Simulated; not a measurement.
Run report: AlCr2, single-point calculation

The run: single-point calculation of AlCr2 (3 atoms in the cell). Method and program: DFT, PBE, all-electron LAPW, scalar-relativistic, no spin polarisation.

The structure derives from a Materials Project entry. It belongs to a series of runs on one base structure; here: no spin polarisation, LAPW. Figures and captions count atoms from 1; the log counts them from 0 in places.

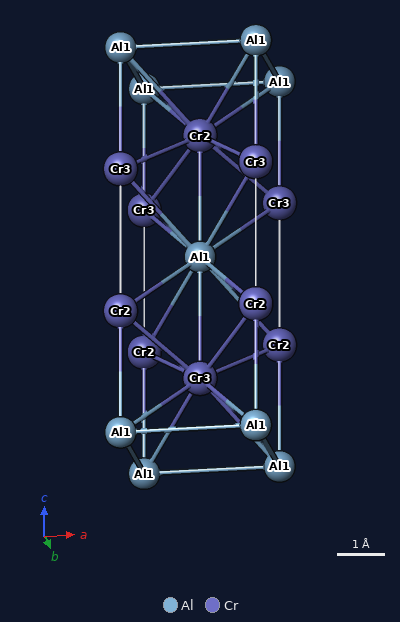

Fig. 1: The structure as given in the input (ball-and-stick view of the cell 2 times as large as that of the calculation, set on its symmetry axes, seen at an oblique angle; atoms are numbered from 1 in the order of the input). An atom can appear more than once, as a periodic image.

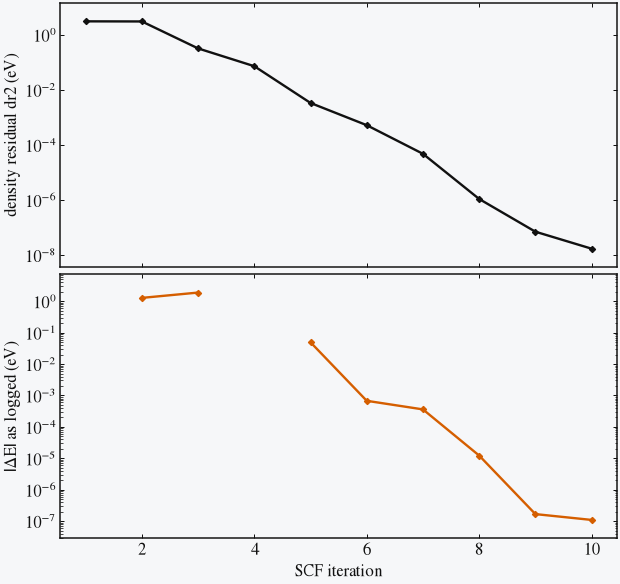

Fig. 2: Convergence of the self-consistent field: density residual dr2 and size of the energy change against the SCF iteration. The residual falls at every step.

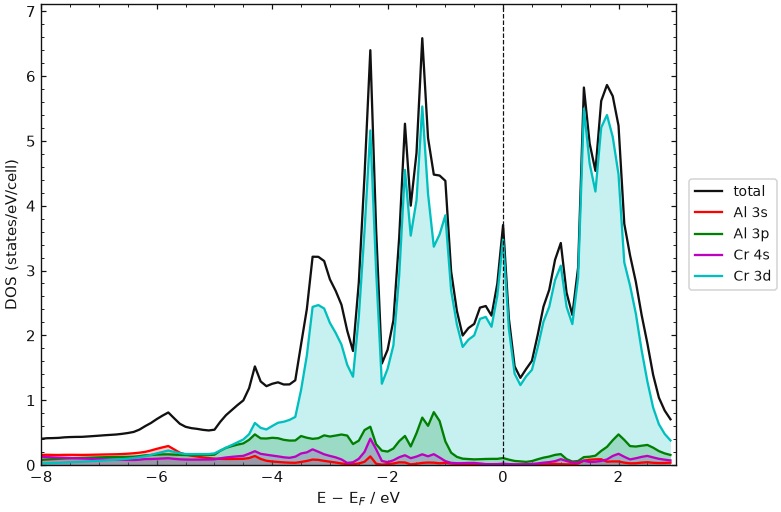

Fig. 3: Density of states (projected on atomic shells), with energies from the Fermi level. There are states at the Fermi level: a metal at this level of theory.

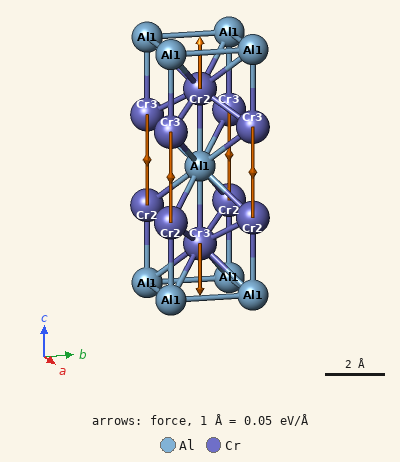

Fig. 4: Forces on the atoms as orange arrows (ball-and-stick view of the cell 2 times as large as that of the calculation, set on its symmetry axes, seen slightly off an axis; atoms are numbered from 1 in the order of the input). The largest act on Cr2, Cr3 (0.09 eV/Å). The geometry is not a stationary point of this energy.

The input that produced these results follows, with the program's output.

### Input
```yaml
crystal:
  lattice:
    - [-1.465389668, 1.465389668, 4.3128422586]
    - [1.465389668, -1.465389668, 4.3128422586]
    - [1.465389668, 1.465389668, -4.3128422586]
  atoms:
    - { symbol: Al, position: [0.0, 0.0, 0.0] }
    - { symbol: Cr, position: [0.31549273, 0.31549273, 0.0] }
    - { symbol: Cr, position: [0.68450727, 0.68450727, 0.0] }
kpoints:
  mp_grid: { grid: [12, 12, 12] }
scf:
  occupations: { method: fermi_dirac, width: 0.08 }
  lower_state_search: "off"
hamiltonian:
  xc: pbe
  pseudopotentials: { kind: all_electron, lapw: { basis_error: 0.001 } }
output:
  forces: true
  stress: true
  eigenvalues: false
  populations: true
  dos: { projected: true, de: 0.1, e_range: [-8, 5] }
```

Launch command:
```bash
dft run input.yaml --threads 2 --pin off --max-ram 6144MiB --backend cpu --events-out ev --progress --plain --runs-dir out
```

### The program's output
```
settings of this run that can trade accuracy for cost: output.eigenvalues: false. Do not mix this run's numbers with those of runs without the same settings; the input reference describes each key
Al: projections on atomic orbitals take those of the free atom 1s2 2s2 2p6 3s2 3p1, of charge +0.00 (hamiltonian.pseudopotentials.projection_atoms)
Cr: projections on atomic orbitals take those of the free atom 1s2 2s2 2p6 3s2 3p6 3d5 4s1, of charge +0.00 (hamiltonian.pseudopotentials.projection_atoms)
LAPW: plane waves up to 9.399 Å⁻¹, error target 1.0e-3 eV per atom; small_component_spin mean_spin; Al in spheres of 1.180 Å, 11 of its electrons in bands, Dirac shells []; Cr in spheres of 1.180 Å, 14 of its electrons in bands, Dirac shells [] (how accurate: hamiltonian.pseudopotentials.lapw.basis_error, Limitations)
Engine: dft, x86_64-unknown-linux-gnu
Pseudopotentials: kind: all_electron
Pseudopotential: Al, LAPW, valence charge 11, lapw/all_electron/scalar/gaussian/Al, Koelling and Harmon's equation, gaussian nucleus
Pseudopotential: Cr, LAPW, valence charge 14, lapw/all_electron/scalar/gaussian/Cr, Koelling and Harmon's equation, gaussian nucleus
Functional definition: PBE
  parameter kappa = 0.804
  parameter beta = 0.06672455060314922
  exchange = pbe_x(kappa = kappa, mu = beta*pi^2/3)
  correlation = pbe_c(beta = beta)
Crystal: 3 atoms, lattice volume = 37.045 Å³
Basis set: ecut = 336.5702933540771 eV, 529 PW (Γ), FFT grids on a1+a3, a2+a3, a3, exchange–correlation at level 2
Bands: 24, of which v1, the nominal top of the filled ones, is band 20 counted from 1 (19 counted from 0)
Symmetry: 16 space group operations
Space group: I4/mmm (ITA 139), of the structure as read, at distance tolerance 3.3e-5 Å
k-points: 163 of 1728
Non-local potential: Al, projectors of the file, none
Non-local potential: Cr, projectors of the file, none
Initial density: superposition of atomic densities (chi_scale 0.1, normalization cell, long waves kept (reshape's long-wave potential 0.00 eV rms))
Initial wavefunctions: plane waves of lowest kinetic energy (no species holds an atomic orbital)
Functional: x = pbe(κ = 0.804, μ = 0.2195149727645171), c = pbe(β = 0.06672455060314922)
iter 1 solved again at ethr=7.84e-3 eV; its pass at ethr=1.00e-1 eV (dr2=3.06e0 eV) is discarded
SCF iter   1: F=—  HF=-63802.773949 eV  |F-HF|=—  |Δ(HF+E_count)|=         —  Δρ=9.36e-2  dr2=3.06e0  ethr=7.84e-3  ⟨swp⟩=2.0  Hψ=26609  notcnv=0
preconditioner: auto → Kerker (q_TF=auto, 2.752 Å⁻¹)  [metal: Δε(μ)=0.012 eV  Ē_g=5.244 eV  σ=0.080 eV  W_gap=0.04  n_scr=10 (ndim 8)  ℏωp=23.6 eV  f_vac=0.000  D(μ)=2.12/eV (n_scr^D=24)]
SCF iter   2: F=—  HF=-63801.494446 eV  |F-HF|=—  |Δ(HF+E_count)|=    1.28e0  Δρ=5.25e-2  dr2=3.03e0  ethr=7.84e-3  ⟨swp⟩=3.0  Hψ=14006  notcnv=0
SCF iter   3: F=—  HF=-63799.605645 eV  |F-HF|=—  |Δ(HF+E_count)|=    1.89e0  Δρ=2.61e-2  dr2=3.18e-1  ethr=7.78e-3  ⟨swp⟩=2.9  Hψ=12322  notcnv=0
SCF iter   4: F=—  HF=-63799.548974 eV  |F-HF|=—  |Δ(HF+E_count)|=         —  Δρ=8.70e-3  dr2=7.19e-2  ethr=8.14e-4  ⟨swp⟩=2.8  Hψ=12434  notcnv=0
the basis was enlarged: its passes take 612.9 KiB over the memory plan, 2 of 2 planned eigensolver slots
iter 5 solved again at ethr=8.57e-6 eV; its pass at ethr=1.84e-4 eV (dr2=3.34e-3 eV) is discarded
SCF iter   5: F=—  HF=-63799.499655 eV  |F-HF|=—  |Δ(HF+E_count)|=   4.93e-2  Δρ=2.98e-3  dr2=3.33e-3  ethr=8.57e-6  ⟨swp⟩=2.0  Hψ=20738  notcnv=0
SCF iter   6: F=—  HF=-63799.498979 eV  |F-HF|=—  |Δ(HF+E_count)|=   6.76e-4  Δρ=1.17e-3  dr2=5.20e-4  ethr=8.54e-6  ⟨swp⟩=2.0  Hψ=11621  notcnv=0
SCF iter   7: F=—  HF=-63799.498618 eV  |F-HF|=—  |Δ(HF+E_count)|=   3.60e-4  Δρ=3.40e-4  dr2=4.75e-5  ethr=1.33e-6  ⟨swp⟩=2.1  Hψ=11635  notcnv=0
SCF iter   8: F=—  HF=-63799.498606 eV  |F-HF|=—  |Δ(HF+E_count)|=   1.22e-5  Δρ=4.52e-5  dr2=1.09e-6  ethr=1.22e-7  ⟨swp⟩=2.0  Hψ=11626  notcnv=0
SCF iter   9: F=—  HF=-63799.498606 eV  |F-HF|=—  |Δ(HF+E_count)|=   1.67e-7  Δρ=1.28e-5  dr2=7.07e-8  ethr=2.80e-9  ⟨swp⟩=2.0  Hψ=11628  notcnv=0
SCF iter  10: F=-63799.498606 eV  HF=-63799.498606 eV  |F-HF|=3.85e-8  |Δ(HF+E_count)|=   1.09e-7  Δρ=4.90e-6  dr2=1.71e-8  ethr=1.81e-10  ⟨swp⟩=3.0  Hψ=12816  notcnv=0
SCF 1 converged in 10 iterations: F = -63799.498606 eV  dr2 = 1.71e-8
SCF converged after 10 iterations
Free energy (F): -63799.498606 eV
Harris-Foulkes:  -63799.498606 eV  (|F-HF|=3.85e-8)
Internal energy: -63799.445187 eV  (E = F + TS)
E sigma→0 (E₀):  -63799.471896 eV
Entropy (-TS):   -0.053419 eV (-17.806 meV/atom)
Fermi energy:    16.604089 eV
--- Per-component energies (eV) ---
  E_band       = -777.011087
  E_kinetic    = 64481.470684
  E_xc         = -3165.682397
  E_electrostatic = -125115.233475  (all electrons and nuclei)
  E_smearing   = -0.053419  (= −TS)
  E_closure    = 0.000000  (closes the sum)
  E_atoms      = -63776.269383  (free atoms, spherical and without spin; not in F)
  Σ components = -63799.498606   (vs F -63799.498606, Δ=0.00e0)
  Basis errors (estimates in eV, not in F): energy 2.1e-4 per atom: plane waves 1.7e-4 (9.4e-5 summed), levels above the bands 4.1e-15, relativity 2.6e-8, radial functions 3.9e-5, core shells 3.8e-7; eigenvalues (radial functions only) 1.1e-6; not estimated: angular momenta, meshes, grids; target (lapw.basis_error) 1.0e-3; muffin-tin radii Al 1.180 Å, Cr 1.180 Å
--- Forces (eV/Å), atoms counted from 1 ---
  atom   1  Al     0.00000000     0.00000000     0.00000000
  atom   2  Cr    -0.00000000    -0.00000000     0.09237024
  atom   3  Cr     0.00000000    -0.00000000    -0.09237024
  max |Σ_I F_I| component: 1.08e-18 eV/Å
--- Stress (GPa, compression-positive) ---
        4.340578       0.000000      -0.000000
        0.000000       4.340578      -0.000000
       -0.000000      -0.000000       3.149753
  P = ⅓ Tr σ = 3.9436 GPa (39.436 kbar)
--- Band table (eV; the first three rows and the last of 163) ---
  k-point 0: bands = ["-85.6937", "-54.8631", "-54.5735", "-47.1571", "-47.1571", "-47.1340", "-26.3104", "-26.3104", "-26.2259", "-25.9534", "-25.7443", "-25.7443", "7.0332", "12.6065", "13.2666", "14.3264", "15.9191", "16.5587", "16.5587", "16.7762", "16.7762", "16.9001", "18.8877", "19.0273"]
  k-point 1: bands = ["-85.6936", "-54.8521", "-54.5816", "-47.1577", "-47.1576", "-47.1339", "-26.3256", "-26.3066", "-26.2415", "-25.9260", "-25.7726", "-25.7446", "7.2879", "12.7097", "13.3941", "14.3537", "15.5850", "15.9806", "16.4975", "16.5391", "17.1491", "17.5889", "18.8298", "19.1605"]
  k-point 2: bands = ["-85.6933", "-54.8218", "-54.6038", "-47.1592", "-47.1592", "-47.1337", "-26.3669", "-26.2880", "-26.2848", "-25.8627", "-25.8457", "-25.7456", "8.0224", "13.0345", "13.7634", "14.3294", "15.1418", "15.3200", "16.1364", "16.4933", "17.4968", "18.1114", "18.5561", "19.8807"]
  k-point 162: bands = ["-85.6937", "-54.8614", "-54.5754", "-47.1571", "-47.1571", "-47.1337", "-26.3123", "-26.3123", "-26.1979", "-25.9837", "-25.7422", "-25.7422", "8.4123", "10.1799", "13.0636", "14.0130", "15.9555", "16.2408", "16.2408", "17.3521", "17.4456", "17.4456", "17.8187", "18.9693"]
--- Löwdin populations: 3 sites ---
  site symbol       q [e]
     0     Al     13.2366
     1     Cr     23.8152
     2     Cr     23.8152
  spilling = 0.002182 (of n_electrons = 61.000000)
settings of this run that can trade accuracy for cost: output.eigenvalues: false. Do not mix this run's numbers with those of runs without the same settings; the input reference describes each key
```

### File populations.tsv
```
# site	symbol	l	j	q
# orbitals = lowdin
# n_electrons = 61.000000
# spilling = 0.002182
# projection_atom_Al: 1s2 2s2 2p6 3s2 3p1
# projection_atom_Cr: 1s2 2s2 2p6 3s2 3p6 3d5 4s1
0	Al	0_1S	-	1.999775
0	Al	0_2S	-	1.980595
0	Al	0_3S	-	0.895726
0	Al	1_2P	-	5.994533
0	Al	1_3P	-	2.365948
1	Cr	0_1S	-	1.999950
1	Cr	0_2S	-	1.997290
1	Cr	0_3S	-	1.932287
1	Cr	0_4S	-	0.571976
1	Cr	1_2P	-	5.999977
1	Cr	1_3P	-	5.991295
1	Cr	2_3D	-	5.322393
2	Cr	0_1S	-	1.999950
2	Cr	0_2S	-	1.997290
2	Cr	0_3S	-	1.932287
2	Cr	0_4S	-	0.571976
2	Cr	1_2P	-	5.999977
2	Cr	1_3P	-	5.991295
2	Cr	2_3D	-	5.322393
```

### Results in brief

| quantity | value |
| --- | --- |
| outcome | converged |
| space group (tolerance 0.01 Å) | I4/mmm (139) |
| electrons in bands (core shells apart) | 39 |
| free energy | −63799.4986 eV |
| Fermi energy | 16.604 eV |
| pressure | 3.94 GPa |
| electronic character | metal |
| largest force (length of the vector) | 0.092 eV/Å |
| hardware | 2 threads of AMD EPYC (Zen 3), 32 GiB of memory available, shared host |
| wall time | 49 s (CPU time 96 s) |
| peak memory | 0.82 GiB |

### Remarks

The run has no spin polarisation, so a magnetic state may lie lower.
